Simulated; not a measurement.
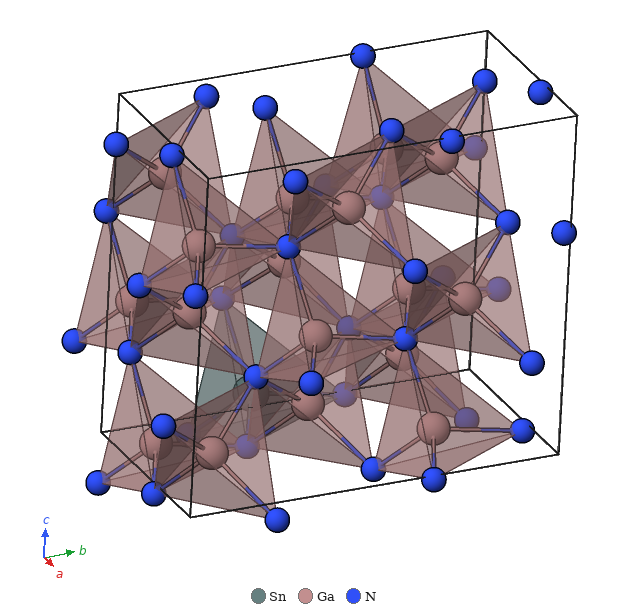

The image is a polyhedral drawing of a crystal, viewed slightly off an axis. Thin lines show the simulation cell, with boundary atoms drawn in all their periodic places. Some neighbours outside the box are added.

This is Ga$_{17}$SnN$_{18}$. Space group R3m (No. 160), lattice rhombohedral (trigonal R). The cell comprises 1 formula unit: 17 Ga, 1 Sn, 18 N. The polyhedra are GaN4 tetrahedra and SnN4 tetrahedra; they share corners. Around each Sn lie four N in a tetrahedral arrangement. Around each Ga lie four N in a tetrahedral arrangement. Within bonding distance, the neighbour counts come to N 4. The bonds build a three-dimensional framework.

Its origin is a structure listed in the Materials Project, repeated into a supercell with a point defect put in. The atoms were relaxed in a fixed cell with DFT PBEsol, scalar-relativistic, plane waves, PAW.

The PBEsol relaxation behind this (36 atoms in its input) took 21 s (wall time) on 8 threads of Arm Neoverse V2, with a peak memory of 1.2 GiB. The host was shared, so the time is rough. The program was a development build.
